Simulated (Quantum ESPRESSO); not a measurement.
# PbS (Cmcm) in Quantum ESPRESSO: further runs

The runs below take PbS through single point, equation of state, with LDA.

Everything below comes from runs of Quantum ESPRESSO 7.5. Logs are shortened: lines on timing, memory, paths and dates and some standing lists are left out, and cuts for length are marked.

## Step 1: The structure

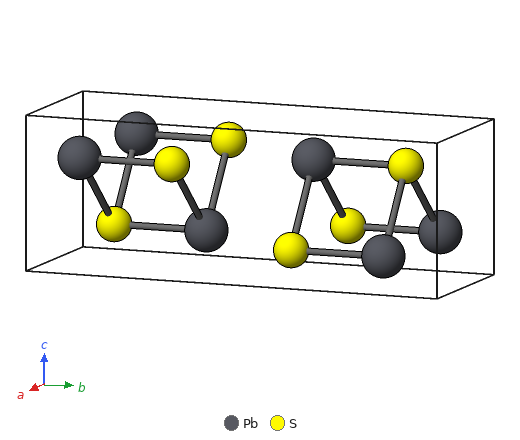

The structure, seen slightly off an axis (lead dark grey, sulfur yellow).

Measurements of this composition are mostly on another form, of space group No. 225.

## Step 2: Single point, LDA, 25.06 Å³/atom

pw.in reads:

```
&CONTROL
  calculation = 'scf'
  prefix = 'pwscf'
  outdir = './tmp'
  pseudo_dir = './pseudo'
  tprnfor = .true.
  tstress = .true.
  disk_io = 'nowf'
/
&SYSTEM
  ibrav = 0
  nat = 4
  ntyp = 2
  ecutwfc = 56
  nbnd = 28
  occupations = 'smearing'
  smearing = 'fd'
  degauss = 0.00367493
/
&ELECTRONS
  conv_thr = 8d-10
  electron_maxstep = 120
  mixing_beta = 0.5
/
ATOMIC_SPECIES
Pb   207.2000 Pb.upf
S     32.0600 S.upf
CELL_PARAMETERS angstrom
   2.0374927668   -5.8689911821    0.0000000000
   2.0374927668    5.8689911821    0.0000000000
   0.0000000000    0.0000000000    4.1919633476
ATOMIC_POSITIONS crystal
Pb     0.1305633500    0.8694366500    0.2500000000
Pb     0.8694366500    0.1305633500    0.7500000000
S      0.3547970900    0.6452029100    0.2500000000
S      0.6452029100    0.3547970900    0.7500000000
K_POINTS automatic
7 7 6 0 0 0
```

Potentials or basis: PseudoDojo 0.4.1 SR LDA standard.

Started as:

```sh
$ OMP_NUM_THREADS=1 pw.x -in pw.in > pw.out
```

pw.out:

```text
This program is part of the open-source Quantum ESPRESSO suite
     for quantum simulation of materials; please cite
[... 9 lines left out ...]
     --------------------
     sticks:   dense  smooth     PW     G-vecs:    dense   smooth      PW
     Sum        1519    1519    475                38243    38243    6511

     Using Slab Decomposition

     bravais-lattice index     =            0
     lattice parameter (alat)  =      11.7401  a.u.
     unit-cell volume          =     676.5558 (a.u.)^3
     number of atoms/cell      =            4
     number of atomic types    =            2
     number of electrons       =        40.00
     number of Kohn-Sham states=           28
     kinetic-energy cutoff     =      56.0000  Ry
     charge density cutoff     =     224.0000  Ry
     scf convergence threshold =      8.0E-10
     mixing beta               =       0.5000
     number of iterations used =            8  plain     mixing
     Exchange-correlation= SLA  PW   NOGX NOGC
                           (   1   4   0   0   0   0   0)

     celldm(1)=  11.740118  celldm(2)=   0.000000  celldm(3)=   0.000000
     celldm(4)=   0.000000  celldm(5)=   0.000000  celldm(6)=   0.000000

     crystal axes: (cart. coord. in units of alat)
               a(1) = (   0.327961  -0.944691   0.000000 )
               a(2) = (   0.327961   0.944691   0.000000 )
               a(3) = (   0.000000   0.000000   0.674752 )

     reciprocal axes: (cart. coord. in units 2 pi/alat)
               b(1) = (  1.524571 -0.529273  0.000000 )
               b(2) = (  1.524571  0.529273 -0.000000 )
               b(3) = ( -0.000000  0.000000  1.482027 )

     PseudoPot. # 1 for Pb read from file:
     Pb.upf
     Pseudo is Norm-conserving + core correction, Zval = 14.0
     Generated using ONCVPSP code by D. R. Hamann
     Using radial grid of 1638 points,  6 beta functions with:
                l(1) =   0
                l(2) =   0
                l(3) =   1
                l(4) =   1
                l(5) =   2
                l(6) =   2

     PseudoPot. # 2 for S  read from file:
     S.upf
     Pseudo is Norm-conserving + core correction, Zval =  6.0
     Generated using ONCVPSP code by D. R. Hamann
     Using radial grid of 1132 points,  6 beta functions with:
                l(1) =   0
                l(2) =   0
                l(3) =   1
                l(4) =   1
                l(5) =   2
                l(6) =   2

     atomic species   valence    mass     pseudopotential
     Pb               14.00   207.20000     Pb( 1.00)
     S                 6.00    32.06000     S ( 1.00)

      8 Sym. Ops., with inversion, found ( 4 have fractional translation)

   Cartesian axes

     site n.     atom                  positions (alat units)
         1        Pb     tau(   1) = (   0.3279612   0.6980071   0.1686879  )
         2        Pb     tau(   2) = (   0.3279612  -0.6980071   0.5060637  )
         3        S      tau(   3) = (   0.3279612   0.2743438   0.1686879  )
         4        S      tau(   4) = (   0.3279612  -0.2743438   0.5060637  )

     number of k points=    64  Fermi-Dirac smearing, width (Ry)=  0.0037
                       cart. coord. in units 2pi/alat
        k(    1) = (   0.0000000   0.0000000   0.0000000), wk =   0.0068027
        k(    2) = (   0.0000000   0.0000000   0.2470045), wk =   0.0136054
        k(    3) = (   0.0000000   0.0000000   0.4940090), wk =   0.0136054
        k(    4) = (   0.0000000   0.0000000  -0.7410135), wk =   0.0068027
        k(    5) = (   0.2177958   0.0756105   0.0000000), wk =   0.0272109
        k(    6) = (   0.2177958   0.0756105   0.2470045), wk =   0.0544218
[... 56 lines left out ...]
        k(   63) = (  -0.0000000  -0.4536630   0.4940090), wk =   0.0272109
        k(   64) = (  -0.0000000  -0.4536630  -0.7410135), wk =   0.0136054

     Dense  grid:    38243 G-vectors     FFT dimensions: (  60,  60,  40)

     Initial potential from superposition of free atoms

     starting charge      39.9967, renormalised to      40.0000
     Starting wfcs are   26 randomized atomic wfcs +    2 random wfcs

     Self-consistent Calculation

     iteration #  1     ecut=    56.00 Ry     beta= 0.50
     Davidson diagonalization with overlap
     ethr =  1.00E-02,  avg # of iterations =  4.1

     Threshold (ethr) on eigenvalues was too large:
     Diagonalizing with lowered threshold

     Davidson diagonalization with overlap
     ethr =  5.47E-04,  avg # of iterations =  1.8

     total energy              =    -325.35889035 Ry
     estimated scf accuracy    <       0.21185405 Ry

     iteration #  2     ecut=    56.00 Ry     beta= 0.50
     Davidson diagonalization with overlap
     ethr =  5.30E-04,  avg # of iterations =  2.0

     total energy              =    -325.41603995 Ry
     estimated scf accuracy    <       0.03670981 Ry

     iteration #  3     ecut=    56.00 Ry     beta= 0.50
     Davidson diagonalization with overlap
[... 98 lines left out ...]
    -7.7976  -7.7809  -4.2751  -3.1040   0.3533   1.1455   4.6384   5.1057
     6.2277   6.6774   7.5807   7.9107  10.4786  10.9054  12.3837  12.7771
    13.1883  13.5193  16.4699  16.9355
[... 311 lines left out ...]
    -7.9661  -7.9661  -7.8768  -7.8768  -7.8312  -7.8312  -7.8079  -7.8079
    -7.7985  -7.7985  -3.5553  -3.5553   0.1274   0.1274   5.7847   5.7847
     6.6740   6.6740   7.7492   7.7492  10.2382  10.2382  12.0763  12.0763
    12.7192  12.7192  15.9469  15.9469

          k =-0.0000-0.3024 0.0000 (  4792 PWs)   bands (ev):

    -8.0566  -7.9048  -7.8689  -7.8628  -7.8541  -7.8438  -7.8389  -7.8107
    -7.7800  -7.7746  -4.9457  -3.2615   0.8498   2.7560   5.0105   5.2673
     5.4648   6.4509   6.7470   7.8655  10.9011  12.6208  13.1085  13.5742
    14.0528  14.7684  15.0078  15.0736

          k =-0.0000-0.3024 0.2470 (  4786 PWs)   bands (ev):

    -8.0376  -7.9073  -7.8746  -7.8541  -7.8478  -7.8413  -7.8359  -7.8185
    -7.7844  -7.7801  -4.7763  -3.2189   0.4699   2.0969   5.0330   5.6967
     5.8431   6.9095   7.0114   7.7783  10.9629  11.6043  12.7072  12.9272
    13.8449  13.9956  14.7214  15.6086

          k =-0.0000-0.3024 0.4940 (  4789 PWs)   bands (ev):

    -7.9956  -7.9272  -7.8669  -7.8561  -7.8534  -7.8359  -7.8177  -7.8122
    -7.8032  -7.7860  -4.3018  -3.2515  -0.0750   0.9511   5.4829   6.3200
     6.5601   7.2058   7.3791   8.2019  10.0152  11.3522  11.4565  11.8900
    12.3157  13.0272  15.9163  16.9479

          k =-0.0000-0.3024-0.7410 (  4776 PWs)   bands (ev):

    -7.9561  -7.9561  -7.8686  -7.8686  -7.8394  -7.8394  -7.8083  -7.8083
    -7.7981  -7.7981  -3.6732  -3.6732   0.0770   0.0770   6.1918   6.1918
     7.0302   7.0302   8.0240   8.0240  10.2531  10.2531  11.2634  11.2634
    12.1662  12.1662  17.5544  17.5545

          k = 1.3068-0.0000 0.0000 (  4792 PWs)   bands (ev):

    -8.0352  -7.8947  -7.8708  -7.8574  -7.8522  -7.8384  -7.8333  -7.8239
    -7.7935  -7.7785  -4.6901  -3.4221   0.3610   2.4446   5.5311   5.6144
     6.3050   6.4075   7.1719   7.7862   9.2978  12.1676  12.6369  12.9105
    13.5842  14.4435  14.4474  16.0471

          k = 1.3068-0.0000 0.2470 (  4808 PWs)   bands (ev):

    -8.0240  -7.9013  -7.8633  -7.8595  -7.8483  -7.8409  -7.8287  -7.8244
    -7.8009  -7.7820  -4.5261  -3.3480   0.1727   1.9482   4.8974   6.1933
     6.4384   6.5579   7.7694   7.8299   9.5074  10.8076  12.5294  12.5456
    13.3843  14.2730  15.4657  16.0109

          k = 1.3068-0.0000 0.4940 (  4787 PWs)   bands (ev):

    -7.9985  -7.9318  -7.8748  -7.8547  -7.8424  -7.8248  -7.8243  -7.8165
    -7.8046  -7.7910  -4.0811  -3.2721  -0.1508   0.9094   4.9977   6.3951
     6.6684   7.1547   7.5895   7.9878   9.7249  10.4508  11.5289  11.8631
    13.5487  13.5680  15.2245  16.5173

          k = 1.3068-0.0000-0.7410 (  4786 PWs)   bands (ev):

    -7.9678  -7.9678  -7.8725  -7.8725  -7.8309  -7.8309  -7.8105  -7.8105
    -7.7974  -7.7974  -3.5409  -3.5409   0.0469   0.0469   5.7756   5.7756
     6.9831   6.9831   7.8615   7.8615   9.8236   9.8236  12.1951  12.1951
    12.7054  12.7054  15.5223  15.5223

          k =-0.0000-0.4537 0.0000 (  4800 PWs)   bands (ev):

    -8.0522  -7.8959  -7.8743  -7.8506  -7.8498  -7.8456  -7.8419  -7.8078
    -7.7987  -7.7726  -4.8358  -3.4546   0.6947   2.7748   5.3708   5.4098
     6.0586   6.2802   6.8569   7.8490   9.5406  12.8085  12.8655  13.4438
    13.9135  14.7347  15.1785  15.6520

          k =-0.0000-0.4537 0.2470 (  4811 PWs)   bands (ev):

    -8.0355  -7.9010  -7.8666  -7.8512  -7.8470  -7.8438  -7.8339  -7.8165
    -7.8038  -7.7765  -4.6724  -3.3856   0.3315   2.0599   5.6060   5.6804
     6.1540   7.0061   7.1046   7.8256   9.6979  11.2187  12.9010  13.0572
    13.9370  14.0337  14.8914  15.7657

          k =-0.0000-0.4537 0.4940 (  4790 PWs)   bands (ev):

    -7.9982  -7.9270  -7.8606  -7.8487  -7.8455  -7.8353  -7.8208  -7.8149
    -7.8093  -7.7881  -4.2199  -3.3300  -0.2162   0.8351   6.2421   6.2666
     6.6755   7.2495   7.6047   8.3372   9.6134  10.2105  11.5933  12.1839
    12.4795  12.8838  16.0823  16.6135

          k =-0.0000-0.4537-0.7410 (  4764 PWs)   bands (ev):

    -7.9602  -7.9602  -7.8615  -7.8615  -7.8362  -7.8362  -7.8051  -7.8051
    -7.8044  -7.8044  -3.6455  -3.6455  -0.0796  -0.0796   6.8670   6.8670
     6.9915   6.9915   7.8375   7.8375  10.1202  10.1202  11.4314  11.4314
    11.7356  11.7356  16.9683  16.9684

     the Fermi energy is     8.8429 ev

!    total energy              =    -325.42315907 Ry
     estimated scf accuracy    <          2.4E-10 Ry
     smearing contrib. (-TS)   =      -0.00000013 Ry
     internal energy E=F+TS    =    -325.42315894 Ry

     The total energy is F=E-TS. E is the sum of the following terms:
     one-electron contribution =     -71.18150543 Ry
     hartree contribution      =      60.97911083 Ry
     xc contribution           =     -91.68705727 Ry
     ewald contribution        =    -223.53370706 Ry

     convergence has been achieved in  10 iterations

     Forces acting on atoms (cartesian axes, Ry/au):

     atom    1 type  1   force =    -0.00000000    0.01194458    0.00000000
     atom    2 type  1   force =    -0.00000000   -0.01194458    0.00000000
     atom    3 type  2   force =     0.00000000   -0.00906704   -0.00000000
     atom    4 type  2   force =    -0.00000000    0.00906704   -0.00000000

     Total force =     0.021208     Total SCF correction =     0.000100

     Computing stress (Cartesian axis) and pressure

          total   stress  (Ry/bohr**3)                   (kbar)     P=       -0.39
  -0.00001011  -0.00000000   0.00000000           -1.49       -0.00        0.00
   0.00000000   0.00003178   0.00000000            0.00        4.67        0.00
   0.00000000   0.00000000  -0.00002960            0.00        0.00       -4.35

=------------------------------------------------------------------------------=
   JOB DONE.
=------------------------------------------------------------------------------=
```

Wall time 3.2 min (1 thread of Arm Neoverse V1, shared host); peak memory 0.2 GiB.

Results:

```yaml
Free_energy: -4427.6076 eV
Pressure: 0.0 GPa
Largest_force: 0.307 eV/Å
Band_gap_on_the_k_mesh: 0.96 eV, indirect (least direct gap 1.28 eV)
```

Caveat: spin-orbit coupling is left out, which moves the levels of the heavy elements; an odd mesh through Γ misses points on the zone boundary, where band edges often lie.

## Step 3: Single point, LDA, 25.60 Å³/atom

pw.in, as its differences from that of step 2:

```diff
@@ -28,5 +28,5 @@
 CELL_PARAMETERS angstrom
-   2.0374927668   -5.8689911821    0.0000000000
-   2.0374927668    5.8689911821    0.0000000000
-   0.0000000000    0.0000000000    4.1919633476
+   2.0518417802   -5.9103234677    0.0000000000
+   2.0518417802    5.9103234677    0.0000000000
+   0.0000000000    0.0000000000    4.2214851889
 ATOMIC_POSITIONS crystal
```

Potentials or basis: PseudoDojo 0.4.1 SR LDA standard.

Started as:

```sh
$ OMP_NUM_THREADS=1 pw.x -in pw.in > pw.out
```

Run time: 3.1 min. Hardware: 1 thread of Arm Neoverse V1, shared host; peak memory 0.2 GiB.

It converged, with:

* Free energy: -4427.5986 eV
* Pressure: -1.3 GPa
* Largest force: 0.164 eV/Å
* Band gap on the k mesh: 1.01 eV, indirect (least direct gap 1.30 eV)

Caveat: spin-orbit coupling is left out, which moves the levels of the heavy elements; an odd mesh through Γ misses points on the zone boundary, where band edges often lie.

## Step 4: Single point, LDA, 26.13 Å³/atom

pw.in, as its differences from that of step 3:

```diff
@@ -28,5 +28,5 @@
 CELL_PARAMETERS angstrom
-   2.0518417802   -5.9103234677    0.0000000000
-   2.0518417802    5.9103234677    0.0000000000
-   0.0000000000    0.0000000000    4.2214851889
+   2.0659928603   -5.9510856073    0.0000000000
+   2.0659928603    5.9510856073    0.0000000000
+   0.0000000000    0.0000000000    4.2505997999
 ATOMIC_POSITIONS crystal
```

Started as:

```sh
$ OMP_NUM_THREADS=1 pw.x -in pw.in > pw.out
```

It took 3.1 min on 1 thread of Arm Neoverse V1, shared host; peak memory 0.21 GiB.

The run converged. Its results:

```
Free energy            : -4427.5737 eV
Pressure               : -2.4 GPa
Largest force          : 0.055 eV/Å
Band gap on the k mesh : 1.06 eV, indirect (least direct gap 1.29 eV)
```

Caveat: spin-orbit coupling is left out, which moves the levels of the heavy elements; an odd mesh through Γ misses points on the zone boundary, where band edges often lie.

## Step 5: Single point, LDA, 26.66 Å³/atom

pw.in, as its differences from that of step 4:

```diff
@@ -28,5 +28,5 @@
 CELL_PARAMETERS angstrom
-   2.0659928603   -5.9510856073    0.0000000000
-   2.0659928603    5.9510856073    0.0000000000
-   0.0000000000    0.0000000000    4.2505997999
+   2.0799526950   -5.9912968650    0.0000000000
+   2.0799526950    5.9912968650    0.0000000000
+   0.0000000000    0.0000000000    4.2793209400
 ATOMIC_POSITIONS crystal
```

Started as:

```sh
$ OMP_NUM_THREADS=1 pw.x -in pw.in > pw.out
```

Wall time 3.5 min (1 thread of Arm Neoverse V1, shared host); peak memory 0.21 GiB.

The run converged. Its results:

| Quantity | Value |
| --- | --- |
| Free energy | -4427.5346 eV |
| Pressure | -3.4 GPa |
| Largest force | 0.092 eV/Å |
| Band gap on the k mesh | 1.10 eV, indirect (least direct gap 1.28 eV) |

Caveat: spin-orbit coupling is left out, which moves the levels of the heavy elements; an odd mesh through Γ misses points on the zone boundary, where band edges often lie.

## Step 6: Single point, LDA, 27.20 Å³/atom

pw.in, as its differences from that of step 5:

```diff
@@ -28,5 +28,5 @@
 CELL_PARAMETERS angstrom
-   2.0799526950   -5.9912968650    0.0000000000
-   2.0799526950    5.9912968650    0.0000000000
-   0.0000000000    0.0000000000    4.2793209400
+   2.0937276176   -6.0309754840    0.0000000000
+   2.0937276176    6.0309754840    0.0000000000
+   0.0000000000    0.0000000000    4.3076616397
 ATOMIC_POSITIONS crystal
```

Potentials or basis: PseudoDojo 0.4.1 SR LDA standard.

Started as:

```sh
$ OMP_NUM_THREADS=1 pw.x -in pw.in > pw.out
```

Run time: 3.4 min. Hardware: 1 thread of Arm Neoverse V1, shared host; peak memory 0.21 GiB.

Results (log left out):

| Quantity | Value |
| --- | --- |
| Free energy | -4427.4829 eV |
| Pressure | -4.3 GPa |
| Largest force | 0.207 eV/Å |
| Band gap on the k mesh | 1.14 eV, indirect (least direct gap 1.28 eV) |

Caveat: spin-orbit coupling is left out, which moves the levels of the heavy elements; an odd mesh through Γ misses points on the zone boundary, where band edges often lie.

## Step 7: Single point, LDA, 27.73 Å³/atom

pw.in, as its differences from that of step 6:

```diff
@@ -28,5 +28,5 @@
 CELL_PARAMETERS angstrom
-   2.0937276176   -6.0309754840    0.0000000000
-   2.0937276176    6.0309754840    0.0000000000
-   0.0000000000    0.0000000000    4.3076616397
+   2.1073236324   -6.0701387599    0.0000000000
+   2.1073236324    6.0701387599    0.0000000000
+   0.0000000000    0.0000000000    4.3356342523
 ATOMIC_POSITIONS crystal
```

Started as:

```sh
$ OMP_NUM_THREADS=1 pw.x -in pw.in > pw.out
```

It took 3.6 min on 1 thread of Arm Neoverse V1, shared host; peak memory 0.22 GiB.

Results (log left out):

```yaml
Free_energy: -4427.4199 eV
Pressure: -5.1 GPa
Largest_force: 0.315 eV/Å
Band_gap_on_the_k_mesh: 1.16 eV, indirect (least direct gap 1.27 eV)
```

Caveat: spin-orbit coupling is left out, which moves the levels of the heavy elements; an odd mesh through Γ misses points on the zone boundary, where band edges often lie.

## Step 8: Single point, LDA, 28.26 Å³/atom

pw.in, as its differences from that of step 7:

```diff
@@ -28,5 +28,5 @@
 CELL_PARAMETERS angstrom
-   2.1073236324   -6.0701387599    0.0000000000
-   2.1073236324    6.0701387599    0.0000000000
-   0.0000000000    0.0000000000    4.3356342523
+   2.1207464379   -6.1088031065    0.0000000000
+   2.1207464379    6.1088031065    0.0000000000
+   0.0000000000    0.0000000000    4.3632505017
 ATOMIC_POSITIONS crystal
```

Started as:

```sh
$ OMP_NUM_THREADS=1 pw.x -in pw.in > pw.out
```

Run time: 3.6 min. Hardware: 1 thread of Arm Neoverse V1, shared host; peak memory 0.22 GiB.

Results (log left out):

| Item | Value |
| --- | --- |
| Free energy | -4427.3469 eV |
| Pressure | -5.8 GPa |
| Largest force | 0.415 eV/Å |
| Band gap on the k mesh | 1.18 eV, indirect (least direct gap 1.26 eV) |

Caveat: spin-orbit coupling is left out, which moves the levels of the heavy elements; an odd mesh through Γ misses points on the zone boundary, where band edges often lie.

## Step 9: Equation of state, LDA

Potentials or basis: PseudoDojo 0.4.1 SR LDA standard.

No new run: the results of the series are fitted here.

Results:

- Equilibrium volume: 25.05 Å³/atom (rough: see the caveat)
- Bulk modulus at fixed shape and positions: 63 GPa (rough)

Energy against volume, from the lowest point:
```csv
volume (Å³/atom),energy (meV/atom)
25.064,0.00
25.597,2.26
26.130,8.49
26.664,18.26
27.197,31.19
27.730,46.94
28.263,65.19
```

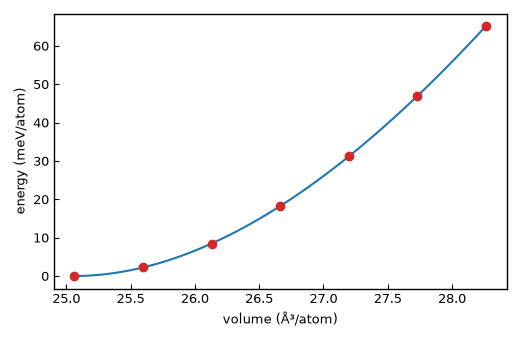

E(V) and its fit.

Caveat: the fit and the pressures disagree, or the minimum lies at the end of the range; the cell was scaled at fixed shape and fractional positions, which overstates the stiffness of a crystal with free parameters, most of all of layers and chains. The run has no spin-orbit coupling, so splittings on Pb are missing.
